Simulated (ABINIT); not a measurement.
## Single-point calculation, with input and output: ZrS₂

The run: single-point calculation of ZrS₂ (P1, 3 atoms in the cell). Method and program: Kohn-Sham DFT of a periodic cell, LDA, JTH PAW LDA v2.0, no spin polarisation (ABINIT 10.8.3).

The structure derives from a Materials Project entry.

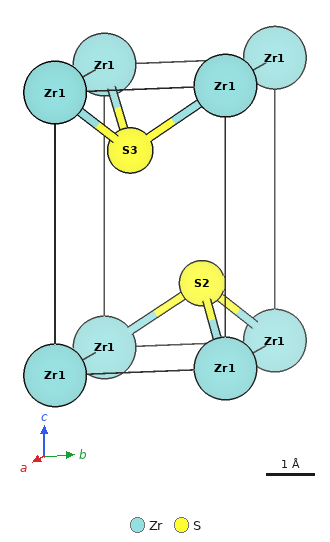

*The structure as given in the input (ball-and-stick view of the cell of the calculation, seen slightly off an axis; atoms are numbered from 1 in the order of the input). An atom can appear more than once, as a periodic image.*

Near neighbours in the periodic cell (some may lie outside the picture): Zr has 6 S at 2.57 to 2.62 Å; S has 3 Zr at 2.57 to 2.62 Å.

## Summary

- outcome: converged
- space group (tolerance 0.01 Å): P1 (1)
- electrons treated: 24
- free energy: −1866.2901 eV
- Fermi energy: 5.116 eV
- gap on the k-point mesh: 0.86 eV
- pressure: −6.47 GPa
- largest force (length of the vector): 0.754 eV/Å
- hardware: 1 thread of Arm Neoverse V1, 24 GiB of memory available, shared host
- wall time: 79 s
- peak memory: 0.18 GiB

## Remarks

The cell is under a tension of 6.5 GPa at this level, so it is not at its equilibrium volume.

## The input
```
# Pseudopotentials
pp_dirpath "./"
pseudos "Zr.LDA_PW-JTH.xml, S.LDA_PW-JTH.xml"

# Structure
acell 6.9757020403 6.9757020403 11.4159810467
rprim
     1.0000000000     0.0000000000     0.0000000000
    -0.5000000000     0.8660254038     0.0000000000
     0.0000000000     0.0000000000     1.0000000000
ntypat 2
znucl 40 16
natom 3
typat 1 2 2
xcart
     0.0111576354     0.0088744276     0.0074546356
    -0.0484741535     4.0365898665     2.7810243108
     3.4805962901     2.0940145216     8.6195337455
chkprim 0
chksymtnons 0
tolsym 1.0e-6

# Plane-wave basis
ecut 20.0
pawecutdg 40.0

# k points
kptopt 1
ngkpt 7 7 4
nshiftk 1
shiftk 0.0 0.0 0.0

# Exchange and correlation
ixc 7

# Bands and occupations
nband 16
occopt 4
tsmear 0.00367493

# SCF cycle
nstep 100
tolvrs 1.0e-9
boxcutmin 1.7

# Output
iomode 3
prtwf 0
prtden 0
prteig 0
prtebands 0
```

Command:
```bash
abinit run.abi > log 2>&1
```

## Output
```
.Version 10.8.3 of ABINIT
 Symmetries : space group P1 (#  1); Bravais aP (primitive triclinic)
================================================================================
 Values of the parameters that define the memory need of the present run
     intxc =       0    ionmov =       0      iscf =      17    lmnmax =      18
     lnmax =       6     mgfft =      40  mpssoang =       3    mqgrid =    3251
     natom =       3  nloc_mem =       2    nspden =       1   nspinor =       1
    nsppol =       1      nsym =       1    n1xccc =       1    ntypat =       2
    occopt =       4   xclevel =       1
       mpw =        2069          nfft =       23040          nkpt =          99
 PAW method is used; the additional fine FFT grid is defined by:
   mgfftf=        60    nfftf =     77760
================================================================================
================================================================================

--------------------------------------------------------------------------------
------------- Echo of variables that govern the present computation ------------
--------------------------------------------------------------------------------
 -outvars: echo values of preprocessed input variables --------
            acell      6.9757020403E+00  6.9757020403E+00  1.1415981047E+01 Bohr
              amu      9.12240000E+01  3.20660000E+01
        boxcutmin      1.70000000E+00
        bxctmindg      1.70000000E+00
          chkprim           0
      chksymtnons           0
             ecut      2.00000000E+01 Hartree
                       outvar_i_n : Printing only first  50 k-points.
              ixc           7
                       outvar_i_n : Printing only first  50 k-points.
         kptrlatt        7    0    0      0    7    0      0    0    4
          kptrlen      4.56639242E+01
            natom           3
            nband          16
            ngfft          24      24      40
          ngfftdg          36      36      60
             nkpt          99
            nstep         100
             nsym           1
           ntypat           2
                       prtocc : prtvol=0, do not print more k-points.
           occopt           4
        pawecutdg      4.00000000E+01 Hartree
           prtden           0
        prtebands           0
           prteig           0
            prtwf           0
            rprim      1.0000000000E+00  0.0000000000E+00  0.0000000000E+00
                      -5.0000000000E-01  8.6602540380E-01  0.0000000000E+00
                       0.0000000000E+00  0.0000000000E+00  1.0000000000E+00
          spgroup           1
           tolsym      1.00000000E-06
           tolvrs      1.00000000E-09
           tsmear      3.67493000E-03 Hartree
            typat      1  2  2
           useylm           1
                       outvars : Printing only first  50 k-points.
           xangst      5.9043663772E-03  4.6961448425E-03  3.9448232724E-03
                      -2.5651417333E-02  2.1360713657E+00  1.4716546872E+00
                       1.8418522358E+00  1.1081047634E+00  4.5612608236E+00
            xcart      1.1157635400E-02  8.8744276000E-03  7.4546356000E-03
                      -4.8474153500E-02  4.0365898665E+00  2.7810243108E+00
                       3.4805962901E+00  2.0940145216E+00  8.6195337455E+00
             xred      2.3340000002E-03  1.4690000043E-03  6.5299999794E-04
                       3.2714299999E-01  6.6818399998E-01  2.4360800000E-01
                       6.7227300001E-01  3.4662600000E-01  7.5504100000E-01
            znucl       40.00000   16.00000

================================================================================

 chkinp: Checking input parameters for consistency.

================================================================================
== DATASET  1 ==================================================================

--- !DatasetInfo
iteration_state: {dtset: 1, }
dimensions: {natom: 3, nkpt: 99, mband: 16, nsppol: 1, nspinor: 1, nspden: 1, mpw: 2069, }
cutoff_energies: {ecut:  20.0, pawecutdg:  40.0, }
electrons: {nelect:   2.40000000E+01, charge:   0.00000000E+00, occopt:   4.00000000E+00, tsmear:   3.67493000E-03, }
meta: {optdriver: 0, ionmov: 0, optcell: 0, iscf: 17, paral_kgb: 0, }
...

 Exchange-correlation functional for the present dataset will be:
  LDA: Perdew-Wang 92 LSD fit to Ceperley-Alder data - ixc=7
  J.P.Perdew and Y.Wang, PRB 45, 13244 (1992)

 Real(R)+Recip(G) space primitive vectors, cartesian coordinates (Bohr,Bohr^-1):
 R(1)=  6.9757020  0.0000000  0.0000000  G(1)=  0.1433547  0.0827659  0.0000000
 R(2)= -3.4878510  6.0411352  0.0000000  G(2)=  0.0000000  0.1655318  0.0000000
 R(3)=  0.0000000  0.0000000 11.4159810  G(3)=  0.0000000  0.0000000  0.0875965
 Unit cell volume ucvol=  4.8108267E+02 bohr^3
 Angles (23,13,12)=  9.00000000E+01  9.00000000E+01  1.20000000E+02 degrees

 Coarse grid specifications (used for wave-functions):

 getcut: wavevector=  0.0000  0.0000  0.0000  ngfft=  24  24  40
         ecut(hartree)=     20.000   => boxcut(ratio)=   1.70900

 Fine grid specifications (used for densities):

 getcut: wavevector=  0.0000  0.0000  0.0000  ngfft=  36  36  60
         ecut(hartree)=     40.000   => boxcut(ratio)=   1.81267

--- Pseudopotential description ------------------------------------------------
- pspini: atom type   1  psp file is ./Zr.LDA_PW-JTH.xml
 Pseudopotential format is: paw10
 basis_size (lnmax)=  6 (lmn_size= 18), orbitals=   0   0   1   1   2   2
 Spheres core radius: rc_sph= 2.22030268
 Shapefunction is BESSEL type: shapef(r,l)=aa(1,l)*jl(q(1,l)*r)+aa(2,l)*jl(q(2,l)*r)
 Radius for shape functions =  2.22030268
 Compensation charge density is not taken into account in XC energy/potential

- pspini: atom type   2  psp file is ./S.LDA_PW-JTH.xml
 Pseudopotential format is: paw10
 basis_size (lnmax)=  4 (lmn_size=  8), orbitals=   0   0   1   1
 Spheres core radius: rc_sph= 1.90380259
 Shapefunction is SIN type: shapef(r)=[sin(pi*r/rshp)/(pi*r/rshp)]**2
 Radius for shape functions =  1.40128485
 Compensation charge density is not taken into account in XC energy/potential

   5.06431201E+02                                ecore*ucvol(ha*bohr**3)
--------------------------------------------------------------------------------

================================================================================

--- !BeginCycle
iteration_state: {dtset: 1, }
solver: {iscf: 17, nstep: 100, nline: 4, wfoptalg: 10, }
tolerances: {tolvrs: 1.00E-09, }
...

     iter   Etot(hartree)      deltaE(h)  residm     nres2
 ETOT  1  -68.564272140470    -6.856E+01 2.846E-01 8.971E+00
 ETOT  2  -68.589796381992    -2.552E-02 1.832E-02 1.575E+00
 ETOT  3  -68.585142696363     4.654E-03 4.613E-03 2.090E-01
 ETOT  4  -68.585014531823     1.282E-04 2.510E-03 1.512E-02
 ETOT  5  -68.584898593303     1.159E-04 1.802E-03 5.945E-04
 ETOT  6  -68.584897385227     1.208E-06 1.793E-03 7.792E-05
 ETOT  7  -68.584896927890     4.573E-07 1.222E-03 1.453E-05
 ETOT  8  -68.584896822160     1.057E-07 1.253E-03 2.531E-06
 ETOT  9  -68.584896823757    -1.597E-09 6.205E-04 3.746E-07
 ETOT 10  -68.584896824358    -6.010E-10 5.050E-04 2.441E-08
 ETOT 11  -68.584896824363    -5.301E-12 2.188E-04 5.141E-09
 ETOT 12  -68.584896824380    -1.631E-11 1.703E-04 9.293E-10

 At SCF step   12       nres2   =  9.29E-10 < tolvrs=  1.00E-09 =>converged.

 Cartesian components of stress tensor (hartree/bohr^3)
  sigma(1 1)=  2.31432386E-04  sigma(3 2)= -2.50478340E-05
  sigma(2 2)=  2.18790306E-04  sigma(3 1)= -1.53821608E-05
  sigma(3 3)=  2.09416617E-04  sigma(2 1)=  4.48965551E-06

--- !ResultsGS
iteration_state: {dtset: 1, }
comment   : Summary of ground state results
lattice_vectors:
- [  6.9757020,   0.0000000,   0.0000000, ]
- [ -3.4878510,   6.0411352,   0.0000000, ]
- [  0.0000000,   0.0000000,  11.4159810, ]
lattice_lengths: [   6.97570,    6.97570,   11.41598, ]
lattice_angles: [ 90.000,  90.000, 120.000, ] # degrees, (23, 13, 12)
lattice_volume:   4.8108267E+02
convergence: {deltae: -1.631E-11, res2:  9.293E-10, residm:  1.703E-04, diffor: null, }
etotal    :  -6.85848968E+01
entropy   :   0.00000000E+00
fermie    :   1.88001697E-01
cartesian_stress_tensor: # hartree/bohr^3
- [  2.31432386E-04,   4.48965551E-06,  -1.53821608E-05, ]
- [  4.48965551E-06,   2.18790306E-04,  -2.50478340E-05, ]
- [ -1.53821608E-05,  -2.50478340E-05,   2.09416617E-04, ]
pressure_GPa:  -6.4691E+00
xred      :
- [  2.3340E-03,   1.4690E-03,   6.5300E-04, Zr]
- [  3.2714E-01,   6.6818E-01,   2.4361E-01,  S]
- [  6.7227E-01,   3.4663E-01,   7.5504E-01,  S]
cartesian_forces: # hartree/bohr
- [ -6.65757540E-04,   6.76056007E-04,  -1.87205910E-03, ]
- [  1.76094800E-03,   1.83629617E-03,  -1.25260760E-02, ]
- [ -1.09519046E-03,  -2.51235217E-03,   1.43981351E-02, ]
force_length_stats: {min:   2.09878301E-03, max:   1.46566589E-02, mean:   9.84576149E-03, }
...

 Integrated electronic density in atomic spheres:
 ------------------------------------------------
 Atom  Sphere_radius  Integrated_density
    1        2.22030          8.89879977
    2        1.90380          3.57656879
    3        1.90380          3.56972476

================================================================================

 ----iterations are completed or convergence reached----

 Mean square residual over all n,k,spin=   84.395E-08; max=  17.027E-05
 reduced coordinates (array xred) for    3 atoms
       0.002334000000      0.001469000004      0.000652999998
       0.327142999989      0.668183999983      0.243607999998
       0.672273000010      0.346626000000      0.755041000002
 rms dE/dt=  7.3294E-02; max dE/dt=  1.4335E-01; dE/dt below (all hartree)
    1       0.004239345735     -0.006107781578      0.021718947277
    2      -0.012688629040     -0.004652961827      0.143345001694
    3       0.007234941824      0.011656025190     -0.164021280904

 cartesian coordinates (angstrom) at end:
    1      0.00590436637724     0.00469614484254     0.00394482327243
    2     -0.02565141733261     2.13607136566465     1.47165468724419
    3      1.84185223582491     1.10810476337892     4.56126082363357

 cartesian forces (hartree/bohr) at end:
    1     -0.00066575753985     0.00067605600704    -0.00187205910448
    2      0.00176094799861     0.00183629616590    -0.01252607595321
    3     -0.00109519045876    -0.00251235217293     0.01439813505769
 frms,max,avg= 6.5200378E-03 1.4398135E-02   5.803E-05 -1.590E-05 -3.044E-05 h/b

 cartesian forces (eV/Angstrom) at end:
    1     -0.03423462916033     0.03476419763515    -0.09626514965541
    2      0.09055158686831     0.09442614541341    -0.64411672331634
    3     -0.05631695770798    -0.12919034304856     0.74038187297175
 frms,max,avg= 3.3527383E-01 7.4038187E-01   2.984E-03 -8.175E-04 -1.566E-03 e/A
 length scales=  6.975702040300  6.975702040300 11.415981046700 bohr
              =  3.691382547272  3.691382547272  6.041077005916 angstroms
 Fermi (or HOMO) energy (hartree) =   0.18800   Average Vxc (hartree)=  -0.36258
 Eigenvalues (hartree) for nkpt=  99  k points:
 kpt#   1, nband= 16, wtk=  0.00510, kpt=  0.0000  0.0000  0.0000 (reduced coord)
  -1.61191   -0.80668   -0.80174   -0.80167   -0.27321   -0.22289    0.02874    0.08901
   0.09019    0.18363    0.18445    0.18574    0.24059    0.24225    0.26570    0.35962
      occupation numbers for kpt#   1
   2.00000    2.00000    2.00000    2.00000    2.00000    2.00000    2.00000    2.00000
   2.00000    2.14122    2.09716    1.82833    0.00000    0.00000    0.00000    0.00000
 prteigrs : prtvol=0 or 1, do not print more k-points.

--- !EnergyTerms
iteration_state     : {dtset: 1, }
comment             : Components of total free energy in Hartree
kinetic             :  2.07281882551785E+01
hartree             :  1.77839553719085E+01
xc                  : -1.39702920886554E+01
Ewald energy        : -4.72198863818040E+01
psp_core            :  1.05269058820039E+00
local_psp           : -6.19687827272316E+01
PAW spherical_terms :  1.50091934560679E+01
internal            : -6.85849335263356E+01
'-kT*entropy'       :  3.15743461051435E-05
total_energy        : -6.85849019519895E+01
total_energy_eV     : -1.86629025765832E+03
...

--- !EnergyTermsDC
iteration_state     : {dtset: 1, }
comment             : '"Double-counting" decomposition of free energy'
band_energy         : -7.76413394680427E+00
Ewald energy        : -4.72198863818040E+01
psp_core            :  1.05269058820039E+00
xc_dc               : -1.66625684619364E+01
PAW spherical_terms :  2.00896980361843E+00
internal            : -6.85849283987259E+01
'-kT*entropy'       :  3.15743461051435E-05
total_energy_dc     : -6.85848968243797E+01
total_energy_dc_eV  : -1.86629011812895E+03
...

--- !EnergyTermsWithPAWCore
iteration_state     : {dtset: 1, }
comment             : 'Components of total free energy, including PAW core contributions'
Total energy        : -4.39107159625199E+03
Total energy DC     : -4.39107159112438E+03
Total energy (eV)   : -1.19487145239369E+05
Total energy DC (eV): -1.19487145099840E+05
...

 Cartesian components of stress tensor (hartree/bohr^3)
  sigma(1 1)=  2.31432386E-04  sigma(3 2)= -2.50478340E-05
  sigma(2 2)=  2.18790306E-04  sigma(3 1)= -1.53821608E-05
  sigma(3 3)=  2.09416617E-04  sigma(2 1)=  4.48965551E-06

-Cartesian components of stress tensor (GPa)         [Pressure= -6.4691E+00 GPa]
- sigma(1 1)=  6.80897588E+00  sigma(3 2)= -7.36932719E-01
- sigma(2 2)=  6.43703304E+00  sigma(3 1)= -4.52558796E-01
- sigma(3 3)=  6.16124959E+00  sigma(2 1)=  1.32090225E-01

== END DATASET(S) ==============================================================
================================================================================

 -outvars: echo values of variables after computation  --------
            acell      6.9757020403E+00  6.9757020403E+00  1.1415981047E+01 Bohr
           etotal     -6.8584896824E+01
            fcart     -6.6575753985E-04  6.7605600704E-04 -1.8720591045E-03
                       1.7609479986E-03  1.8362961659E-03 -1.2526075953E-02
                      -1.0951904588E-03 -2.5123521729E-03  1.4398135058E-02
            rprim      1.0000000000E+00  0.0000000000E+00  0.0000000000E+00
                      -5.0000000000E-01  8.6602540380E-01  0.0000000000E+00
                       0.0000000000E+00  0.0000000000E+00  1.0000000000E+00
           strten      2.3143238615E-04  2.1879030583E-04  2.0941661701E-04
                      -2.5047834006E-05 -1.5382160823E-05  4.4896555098E-06
           xangst      5.9043663772E-03  4.6961448425E-03  3.9448232724E-03
                      -2.5651417333E-02  2.1360713657E+00  1.4716546872E+00
                       1.8418522358E+00  1.1081047634E+00  4.5612608236E+00
             xred      2.3340000002E-03  1.4690000043E-03  6.5299999794E-04
                       3.2714299999E-01  6.6818399998E-01  2.4360800000E-01
                       6.7227300001E-01  3.4662600000E-01  7.5504100000E-01
 Calculation completed.
```

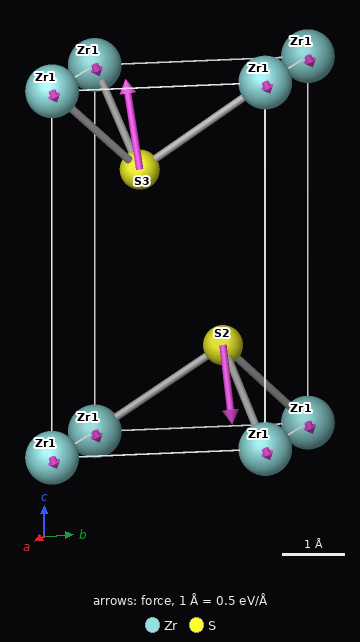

*Forces on the atoms as pink arrows (ball-and-stick view of the cell of the calculation, seen slightly off an axis; atoms are numbered from 1 in the order of the input).*

The largest act on S3 (0.75 eV/Å); S2 (0.66 eV/Å). The geometry is not a stationary point of this energy.
